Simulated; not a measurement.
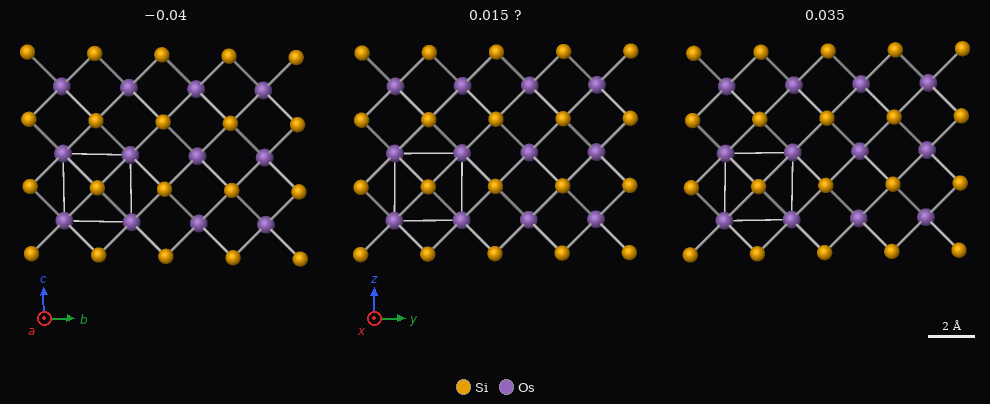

Energy scan for solid SiOs (Pm-3m), in which the cell is strained in shear in the yz plane, with the atoms kept at their fractional coordinates. x, y and z are the Cartesian axes of the input. A ball-and-stick model of the cell of the calculation, repeated 3 × 3 × 2 with one cell outlined, seen along the a axis.

All numbers below come from DFT PBEsol, scalar-relativistic, plane waves, PAW. (plane-wave cutoff 420 eV; k-point mesh 16 × 16 × 16; occupations gaussian; smearing width 0.15 eV; no spin polarisation). Energies (free energies at the smearing named) are counted from the cell as listed in its source, which wasn't relaxed.

| engineering shear strain | E − E(ref) (meV/atom) |
| --- | --- |
| −0.040 | 6.70 |
| −0.020 | 1.65 |
| 0.000 | 0.00 |
| 0.005 | 0.10 |
| 0.010 | 0.41 |
| 0.015 | ? |
| 0.025 | 2.58 |
| 0.030 | 3.73 |
| 0.035 | 5.10 |

> One row is withheld. What is its energy?

A straight line between the two neighbours gives 1.13 meV/atom. A cubic through the four nearest rows (0.005, 0.010, 0.025, 0.030) gives, with Lagrange weights, (−0.3000)(0.10) + (1.0000)(0.41) + (0.5000)(2.58) + (−0.2000)(3.73) = 0.92 meV/atom. The calculation gives 0.92 meV/atom, so the cubic is right to the digits shown and the straight line 0.21 meV/atom too high, as the curve bends upwards here.

The whole profile:

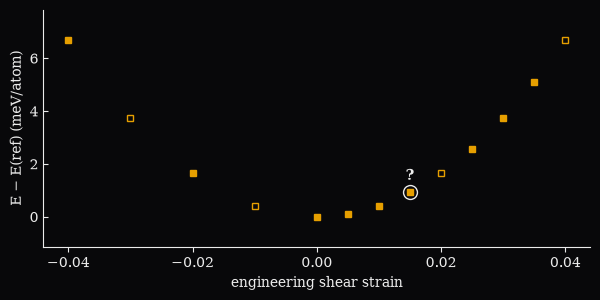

Run times: 9 of the runs behind this (PBEsol single point; inputs of 2 atoms) took 2.2 to 11 s of wall time each (median 8 s), on one thread (processor not recorded). The program was a development build.
